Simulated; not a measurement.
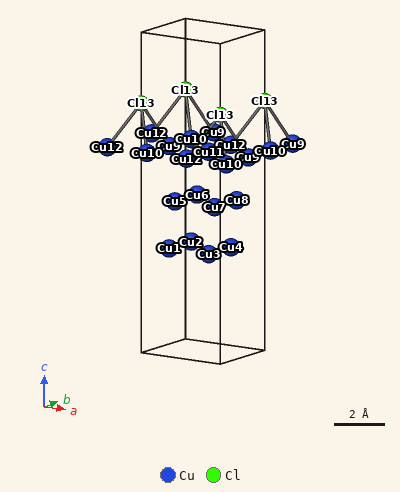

*The starting structure (ball-and-stick view of the cell of the calculation, with the vacuum cut short, seen slightly off an axis; atoms are numbered from 1 in the order of the input). An atom can appear more than once, as a periodic image.*

# Run report: Cu$_{12}$Cl, geometry relaxation (part 1 of 3)

Cu$_{12}$Cl (slab, 13 atoms in the cell), computed with DFT PBE+D3(BJ), scalar-relativistic, plane waves, PAW, no spin polarisation.

The structure derives from a Materials Project entry. The input holds or restrains some coordinates. It belongs to a series of runs on one base structure; here: Cl put at a hollow Cu-Cu-Cu site. Figures and captions count atoms from 1; the log counts them from 0 in places.

## Input
```yaml
crystal:
  lattice:
    - [5.0409715241, 0.0, 0.0]
    - [-2.5204857621, 4.3656093996, 0.0]
    - [0.0, 0.0, 23.1160119731]
  atoms:
    - { symbol: Cu, position: [0.1666666667, 0.3333333333, 0.3677104861] }
    - { symbol: Cu, position: [0.1666666667, 0.8333333333, 0.3677104861] }
    - { symbol: Cu, position: [0.6666666667, 0.3333333333, 0.3677104861] }
    - { symbol: Cu, position: [0.6666666667, 0.8333333333, 0.3677104861] }
    - { symbol: Cu, position: [0.3333333333, 0.1666666667, 0.4575747222] }
    - { symbol: Cu, position: [0.3333333333, 0.6666666667, 0.4575747222] }
    - { symbol: Cu, position: [0.8333333333, 0.1666666667, 0.4575747222] }
    - { symbol: Cu, position: [0.8333333333, 0.6666666667, 0.4575747222] }
    - { symbol: Cu, position: [0.1666666667, 0.3333333333, 0.5474379165] }
    - { symbol: Cu, position: [0.1666666667, 0.8333333333, 0.5474379165] }
    - { symbol: Cu, position: [0.6666666667, 0.3333333333, 0.5474379165] }
    - { symbol: Cu, position: [0.6666666667, 0.8333333333, 0.5474379165] }
    - { symbol: Cl, position: [0.0, 0.0, 0.6270364218] }
basis:
  ecutwfc: 420
kpoints:
  mp_grid: { grid: [6, 6, 1] }
hamiltonian:
  xc: pbe
  dispersion: d3bj
scf:
  occupations: { method: gaussian, width: 0.1 }
output:
  forces: true
  eigenvalues: true
  write_density: true
  write_potential: true
  elf: true
  volumetric_format: npy
relax:
  adjacent_minimum: "off"
  f_tol: 0.03
  max_steps: 70
  constraints: [{ sites: [0, 1, 2, 3] }]
efield:
  axis: 3
  dipole_correction: true
  ramp_width: 0.04
```

Launch command:
```bash
dft run input.yaml --threads 2 --pin off --max-ram 5120MiB --backend cpu --events-out ev --progress --plain --runs-dir out
```

## Output
```
Engine: dft, x86_64-unknown-linux-gnu
Pseudopotentials: kind: paw
Pseudopotential: Cu, paw, valence charge 19, recommended cutoff 420 eV (normal), Cu.paw
Pseudopotential: Cl, paw, valence charge 7, recommended cutoff 420 eV (normal), Cl.paw
Functional definition: PBE
  parameter kappa = 0.804
  parameter beta = 0.06672455060314922
  exchange = pbe_x(kappa = kappa, mu = beta*pi^2/3)
  correlation = pbe_c(beta = beta)
Crystal: 13 atoms, lattice volume = 508.712 Å³
Basis set: ecut = 420 eV, 9971 PW (Γ), exchange–correlation on 72×72×320 points (8 copies of the dense FFT grid, shifted against one another)
Bands: 141, of which v1, the nominal top of the filled ones, is band 118 counted from 1 (117 counted from 0)
Symmetry: 6 space group operations
Space group: P3m1 (ITA 156), of the structure as read, at distance tolerance 8.0e-5 Å
k-points: 7 of 36 (time reversal used)
Non-local potential: Cu, projectors of the file, l = 0: 3, l = 1: 2, l = 2: 3, l = 3: 1
Non-local potential: Cl, projectors of the file, l = 0: 2, l = 1: 2, l = 2: 2
PAW form: soft (Blöchl's): semilocal exchange-correlation on the pseudo side does not see the compensation charge
PAW one-centre angular grid: Cu, 590 points (default); XC on 64 Gauss nodes
PAW one-centre angular grid: Cl, 110 points (default); XC on 64 Gauss nodes
Initial density: superposition of atomic densities (neutral atoms: chi_scale 0, normalization atom), corrected by the library's trained network
Initial wavefunctions: pseudopotential atomic-orbital guess
Functional: x = pbe(κ = 0.804, μ = 0.2195149727645171), c = pbe(β = 0.06672455060314922)
SCF iter   1: F=—  HF=-80584.440401 eV  |F-HF|=—  |Δ(HF+E_count)|=         —  Δρ=2.36e-3  dr2=1.38e-1  ethr=1.77e-3  p=-0.033 e·Å  D=-1.18e-2 V/Å  ΔV_dip=0.27 eV  dr2_dipole=6.66e-3  V_vac-E_F(+/−)=4.92/4.65 eV  ⟨swp⟩=7.9  Hψ=4438  notcnv=0  defer=68
efield: sawtooth ramp at fractional position 0.9774 (placed from the atoms, in the widest stretch of the axis that holds none; the zero of the levels goes with the place), width 0.0400; the density the first Hamiltonian is built on has a dipole p = -0.033 e·Å; the dipole correction subtracts the counter field D = -1.18e-2 V/Å, which shifts the + side's vacuum level by +0.27 eV against the − side's; the planar-averaged density in the ramp window peaks in size at 3.4e-5 e/Å³
preconditioner: auto → LDOS  [metal: Δε(μ)=0.056 eV  Ē_g=8.330 eV  σ=0.100 eV  W_gap=0.31  n_scr=106 (ndim 8)  ℏωp=19.4 eV  f_vac=0.650  D(μ)=7.68/eV (n_scr^D=42)  β→1.0]
SCF iter   2: F=—  HF=-80584.467692 eV  |F-HF|=—  |Δ(HF+E_count)|=   2.73e-2  Δρ=6.10e-3  dr2=1.41e-1  ethr=5.88e-5  p=-0.033 e·Å  D=-1.16e-2 V/Å  ΔV_dip=0.27 eV  dr2_dipole=5.65e-5  V_vac-E_F(+/−)=5.19/4.92 eV  ⟨swp⟩=2.0  Hψ=1764  notcnv=0  defer=113
SCF iter   3: F=—  HF=-80584.448954 eV  |F-HF|=—  |Δ(HF+E_count)|=   1.87e-2  Δρ=3.90e-3  dr2=4.17e-2  ethr=5.88e-5  p=-0.035 e·Å  D=-1.24e-2 V/Å  ΔV_dip=0.29 eV  dr2_dipole=2.03e-4  V_vac-E_F(+/−)=5.13/4.84 eV  ⟨swp⟩=2.0  Hψ=1748  notcnv=0  defer=113
SCF iter   4: F=—  HF=-80584.439381 eV  |F-HF|=—  |Δ(HF+E_count)|=   9.57e-3  Δρ=6.67e-4  dr2=4.88e-3  ethr=1.78e-5  p=-0.033 e·Å  D=-1.16e-2 V/Å  ΔV_dip=0.27 eV  dr2_dipole=4.96e-4  V_vac-E_F(+/−)=5.10/4.83 eV  ⟨swp⟩=3.0  Hψ=1767  notcnv=0  defer=113
SCF iter   5: F=—  HF=-80584.438995 eV  |F-HF|=—  |Δ(HF+E_count)|=   3.86e-4  Δρ=7.51e-4  dr2=2.48e-3  ethr=2.07e-6  p=-0.031 e·Å  D=-1.09e-2 V/Å  ΔV_dip=0.25 eV  dr2_dipole=7.54e-5  V_vac-E_F(+/−)=5.11/4.85 eV  ⟨swp⟩=2.6  Hψ=1610  notcnv=0  defer=108
SCF iter   6: F=—  HF=-80584.438706 eV  |F-HF|=—  |Δ(HF+E_count)|=   2.89e-4  Δρ=2.30e-4  dr2=3.83e-4  ethr=1.06e-6  p=-0.030 e·Å  D=-1.08e-2 V/Å  ΔV_dip=0.25 eV  dr2_dipole=2.45e-5  V_vac-E_F(+/−)=5.11/4.86 eV  ⟨swp⟩=2.0  Hψ=1159  notcnv=0  defer=105
SCF iter   7: F=—  HF=-80584.438770 eV  |F-HF|=—  |Δ(HF+E_count)|=   6.42e-5  Δρ=1.39e-4  dr2=1.24e-4  ethr=1.63e-7  p=-0.030 e·Å  D=-1.08e-2 V/Å  ΔV_dip=0.25 eV  dr2_dipole=1.56e-5  V_vac-E_F(+/−)=5.11/4.86 eV  ⟨swp⟩=2.0  Hψ=1378  notcnv=0  defer=105
SCF iter   8: F=—  HF=-80584.438778 eV  |F-HF|=—  |Δ(HF+E_count)|=   7.78e-6  Δρ=9.75e-5  dr2=3.97e-5  ethr=5.27e-8  p=-0.030 e·Å  D=-1.07e-2 V/Å  ΔV_dip=0.25 eV  dr2_dipole=1.88e-6  V_vac-E_F(+/−)=5.11/4.86 eV  ⟨swp⟩=2.0  Hψ=1300  notcnv=0  defer=105
SCF iter   9: F=-80584.438770 eV  HF=-80584.438774 eV  |F-HF|=4.86e-6  |Δ(HF+E_count)|=   3.37e-6  Δρ=3.32e-5  dr2=6.72e-6  ethr=9.57e-9  p=-0.030 e·Å  D=-1.07e-2 V/Å  ΔV_dip=0.25 eV  dr2_dipole=4.02e-7  V_vac-E_F(+/−)=5.11/4.86 eV  ⟨swp⟩=25.0  Hψ=11470  notcnv=0
SCF 1 converged in 9 iterations: F = -80584.438770 eV  dr2 = 6.72e-6
  greatest PAW one-centre occupation: 1.000 electrons in one spin orbital (limit 2), on the Cu atom at site 10 (counted from 0), in its partial waves of l = 0
relax step   1: F+E_penalty+E_count = -80584.43876956 eV  Δ(F+E_penalty+E_count) = +0.000e0 eV  max|allowed force component| = 4.209e-1 eV/Å  Δτ_max = 0.0000 Å  (9 SCF iters, dr2 threshold 2.25e-5 eV, accepted)
Initial density: handed on by an earlier stage of this run
Initial wavefunctions: those handed on with the density
iter 1 solved again at ethr=3.25e-6 eV; its pass at ethr=3.10e-3 eV (dr2=7.64e-3 eV) is discarded
SCF iter   1: F=—  HF=-80584.467337 eV  |F-HF|=—  |Δ(HF+E_count)|=         —  Δρ=1.47e-3  dr2=7.63e-3  ethr=3.25e-6  p=-0.030 e·Å  D=-1.07e-2 V/Å  ΔV_dip=0.25 eV  dr2_dipole=5.38e-4  V_vac-E_F(+/−)=5.11/4.86 eV  ⟨swp⟩=2.3  Hψ=2875  notcnv=0  defer=113
efield: sawtooth ramp at fractional position 0.9774 (handed on by an earlier solve), width 0.0400; the density the first Hamiltonian is built on has a dipole p = -0.030 e·Å; the dipole correction subtracts the counter field D = -1.07e-2 V/Å, which shifts the + side's vacuum level by +0.25 eV against the − side's; the planar-averaged density in the ramp window peaks in size at 2.1e-5 e/Å³
preconditioner: auto → LDOS  [metal: Δε(μ)=0.024 eV  Ē_g=8.402 eV  σ=0.100 eV  W_gap=0.13  n_scr=106 (ndim 8)  ℏωp=19.4 eV  f_vac=0.650  D(μ)=8.59/eV (n_scr^D=54)  β→1.0]
SCF iter   2: F=—  HF=-80584.466278 eV  |F-HF|=—  |Δ(HF+E_count)|=   1.06e-3  Δρ=1.37e-3  dr2=5.64e-3  ethr=3.25e-6  p=-0.038 e·Å  D=-1.36e-2 V/Å  ΔV_dip=0.31 eV  dr2_dipole=4.97e-5  V_vac-E_F(+/−)=5.17/4.86 eV  ⟨swp⟩=2.0  Hψ=1642  notcnv=0  defer=113
SCF iter   3: F=—  HF=-80584.465800 eV  |F-HF|=—  |Δ(HF+E_count)|=   4.78e-4  Δρ=1.06e-3  dr2=3.52e-3  ethr=2.40e-6  p=-0.035 e·Å  D=-1.24e-2 V/Å  ΔV_dip=0.29 eV  dr2_dipole=2.68e-6  V_vac-E_F(+/−)=5.15/4.86 eV  ⟨swp⟩=2.0  Hψ=1621  notcnv=0  defer=113
SCF iter   4: F=—  HF=-80584.465211 eV  |F-HF|=—  |Δ(HF+E_count)|=   5.89e-4  Δρ=4.24e-4  dr2=6.17e-4  ethr=1.50e-6  p=-0.035 e·Å  D=-1.25e-2 V/Å  ΔV_dip=0.29 eV  dr2_dipole=7.22e-7  V_vac-E_F(+/−)=5.15/4.86 eV  ⟨swp⟩=2.0  Hψ=1274  notcnv=0  defer=113
SCF iter   5: F=—  HF=-80584.465102 eV  |F-HF|=—  |Δ(HF+E_count)|=   1.09e-4  Δρ=1.32e-4  dr2=6.54e-5  ethr=2.63e-7  p=-0.035 e·Å  D=-1.26e-2 V/Å  ΔV_dip=0.29 eV  dr2_dipole=7.20e-8  V_vac-E_F(+/−)=5.15/4.86 eV  ⟨swp⟩=2.0  Hψ=1401  notcnv=0  defer=113
SCF iter   6: F=-80584.465107 eV  HF=-80584.465102 eV  |F-HF|=5.09e-6  |Δ(HF+E_count)|=   3.42e-7  Δρ=3.51e-5  dr2=6.81e-6  ethr=4.71e-9  p=-0.036 e·Å  D=-1.26e-2 V/Å  ΔV_dip=0.29 eV  dr2_dipole=1.42e-7  V_vac-E_F(+/−)=5.15/4.86 eV  ⟨swp⟩=18.9  Hψ=9956  notcnv=0
SCF 2 converged in 6 iterations: F = -80584.465107 eV  dr2 = 6.81e-6
[... from here on the iterations of each SCF are left out, up to the last one ...]
relax step   2: F+E_penalty+E_count = -80584.46510681 eV  Δ(F+E_penalty+E_count) = -2.634e-2 eV  max|allowed force component| = 2.885e-1 eV/Å  Δτ_max = 0.0301 Å  (6 SCF iters, dr2 threshold 1.11e-5 eV, accepted)
efield: sawtooth ramp at fractional position 0.9774 (handed on by an earlier solve), width 0.0400; the density the first Hamiltonian is built on has a dipole p = -0.036 e·Å; the dipole correction subtracts the counter field D = -1.26e-2 V/Å, which shifts the + side's vacuum level by +0.29 eV against the − side's; the planar-averaged density in the ramp window peaks in size at 1.6e-5 e/Å³
preconditioner: auto → LDOS  [metal: Δε(μ)=0.037 eV  Ē_g=8.393 eV  σ=0.100 eV  W_gap=0.20  n_scr=106 (ndim 8)  ℏωp=19.4 eV  f_vac=0.650  D(μ)=8.34/eV (n_scr^D=54)  β→1.0]
SCF 3 converged in 9 iterations: F = -80584.487607 eV  dr2 = 1.25e-6
relax step   3: F+E_penalty+E_count = -80584.48760687 eV  Δ(F+E_penalty+E_count) = -2.250e-2 eV  max|allowed force component| = 4.970e-2 eV/Å  Δτ_max = 0.0679 Å  (9 SCF iters, dr2 threshold 5.20e-6 eV, accepted)
efield: sawtooth ramp at fractional position 0.9774 (handed on by an earlier solve), width 0.0400; the density the first Hamiltonian is built on has a dipole p = -0.045 e·Å; the dipole correction subtracts the counter field D = -1.59e-2 V/Å, which shifts the + side's vacuum level by +0.37 eV against the − side's; the planar-averaged density in the ramp window peaks in size at 1.6e-5 e/Å³
preconditioner: auto → LDOS  [metal: Δε(μ)=0.042 eV  Ē_g=8.416 eV  σ=0.100 eV  W_gap=0.23  n_scr=106 (ndim 8)  ℏωp=19.4 eV  f_vac=0.650  D(μ)=8.31/eV (n_scr^D=54)  β→1.0]
SCF 4 converged in 8 iterations: F = -80584.487808 eV  dr2 = 9.24e-8
relax step   4: F+E_penalty+E_count = -80584.48780834 eV  Δ(F+E_penalty+E_count) = -2.015e-4 eV  max|allowed force component| = 3.966e-2 eV/Å  Δτ_max = 0.0085 Å  (8 SCF iters, accepted)
efield: sawtooth ramp at fractional position 0.9774 (handed on by an earlier solve), width 0.0400; the density the first Hamiltonian is built on has a dipole p = -0.040 e·Å; the dipole correction subtracts the counter field D = -1.43e-2 V/Å, which shifts the + side's vacuum level by +0.33 eV against the − side's; the planar-averaged density in the ramp window peaks in size at 1.6e-5 e/Å³
preconditioner: auto → LDOS  [metal: Δε(μ)=0.042 eV  Ē_g=8.409 eV  σ=0.100 eV  W_gap=0.23  n_scr=106 (ndim 8)  ℏωp=19.4 eV  f_vac=0.650  D(μ)=8.26/eV (n_scr^D=54)  β→1.0]
SCF 5 converged in 8 iterations: F = -80584.487820 eV  dr2 = 6.79e-8
  greatest PAW one-centre occupation: 1.000 electrons in one spin orbital (limit 2), on the Cu atom at site 11 (counted from 0), in its partial waves of l = 0
relax step   5: F+E_penalty+E_count = -80584.48782005 eV  Δ(F+E_penalty+E_count) = -1.171e-5 eV  max|allowed force component| = 3.062e-2 eV/Å  Δτ_max = 0.0104 Å  (8 SCF iters, accepted)
SCF iter   1: F=—  HF=-80584.488206 eV  |F-HF|=—  |Δ(HF+E_count)|=         —  Δρ=1.89e-4  dr2=1.63e-4  ethr=9.01e-7  p=-0.043 e·Å  D=-1.54e-2 V/Å  ΔV_dip=0.36 eV  dr2_dipole=3.26e-5  V_vac-E_F(+/−)=5.22/4.86 eV  ⟨swp⟩=2.3  Hψ=1780  notcnv=0  defer=35
efield: sawtooth ramp at fractional position 0.9774 (handed on by an earlier solve), width 0.0400; the density the first Hamiltonian is built on has a dipole p = -0.043 e·Å; the dipole correction subtracts the counter field D = -1.54e-2 V/Å, which shifts the + side's vacuum level by +0.36 eV against the − side's; the planar-averaged density in the ramp window peaks in size at 1.6e-5 e/Å³
preconditioner: auto → LDOS  [metal: Δε(μ)=0.042 eV  Ē_g=8.413 eV  σ=0.100 eV  W_gap=0.23  n_scr=106 (ndim 8)  ℏωp=19.4 eV  f_vac=0.650  D(μ)=8.28/eV (n_scr^D=54)  β→1.0]
SCF iter   2: F=—  HF=-80584.488197 eV  |F-HF|=—  |Δ(HF+E_count)|=   9.15e-6  Δρ=1.11e-4  dr2=4.68e-5  ethr=6.94e-8  p=-0.042 e·Å  D=-1.48e-2 V/Å  ΔV_dip=0.34 eV  dr2_dipole=3.10e-6  V_vac-E_F(+/−)=5.21/4.86 eV  ⟨swp⟩=2.0  Hψ=1796  notcnv=0  defer=47
SCF iter   3: F=—  HF=-80584.488002 eV  |F-HF|=—  |Δ(HF+E_count)|=   1.95e-4  Δρ=1.20e-4  dr2=4.47e-5  ethr=1.99e-8  p=-0.042 e·Å  D=-1.51e-2 V/Å  ΔV_dip=0.35 eV  dr2_dipole=2.83e-7  V_vac-E_F(+/−)=5.21/4.86 eV  ⟨swp⟩=2.1  Hψ=1649  notcnv=0  defer=47
SCF iter   4: F=—  HF=-80584.487994 eV  |F-HF|=—  |Δ(HF+E_count)|=   8.28e-6  Δρ=2.59e-5  dr2=2.61e-6  ethr=1.90e-8  p=-0.042 e·Å  D=-1.50e-2 V/Å  ΔV_dip=0.35 eV  dr2_dipole=2.80e-7  V_vac-E_F(+/−)=5.21/4.86 eV  ⟨swp⟩=2.0  Hψ=1614  notcnv=0  defer=47
SCF iter   5: F=—  HF=-80584.487993 eV  |F-HF|=—  |Δ(HF+E_count)|=   2.39e-7  Δρ=1.61e-5  dr2=7.79e-7  ethr=1.11e-9  p=-0.042 e·Å  D=-1.50e-2 V/Å  ΔV_dip=0.35 eV  dr2_dipole=1.36e-8  V_vac-E_F(+/−)=5.21/4.86 eV  ⟨swp⟩=3.0  Hψ=1973  notcnv=0  defer=47
SCF iter   6: F=-80584.487994 eV  HF=-80584.487994 eV  |F-HF|=1.72e-7  |Δ(HF+E_count)|=   2.60e-7  Δρ=3.51e-6  dr2=9.60e-8  ethr=4.26e-11  p=-0.042 e·Å  D=-1.50e-2 V/Å  ΔV_dip=0.35 eV  dr2_dipole=1.08e-8  V_vac-E_F(+/−)=5.21/4.86 eV  ⟨swp⟩=14.6  Hψ=8136  notcnv=0
SCF 6 converged in 6 iterations: F = -80584.487994 eV  dr2 = 9.60e-8
relax step   6: F+E_penalty+E_count = -80584.48799375 eV  Δ(F+E_penalty+E_count) = -1.737e-4 eV  max|allowed force component| = 6.721e-4 eV/Å  Δτ_max = 0.0047 Å  (6 SCF iters, accepted)
```

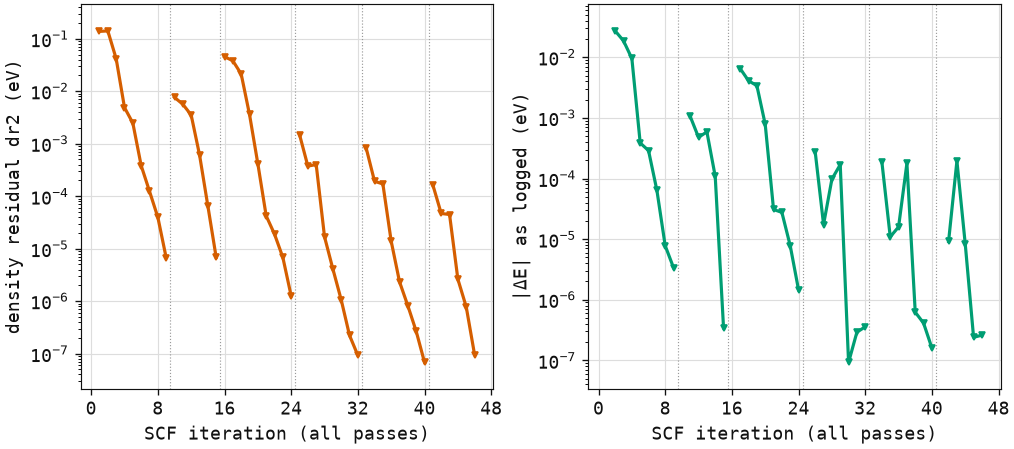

*Convergence of the self-consistent field: density residual dr2 and size of the energy change against the SCF iteration. The dotted lines part the SCF passes of the relaxation: geometry steps, rejected trials and re-solves on a re-selected basis.*

The 6 passes take 6 to 9 iterations each, 46 in all.

Cost: the PBE+D3(BJ) relaxation behind this (13 atoms in its input) needed 4.7 min on 2 threads of Intel Xeon at 2.5 GHz (Skylake/Cascade Lake), with a peak memory of 1.3 GiB. The host was shared with other jobs. The program was a development build.
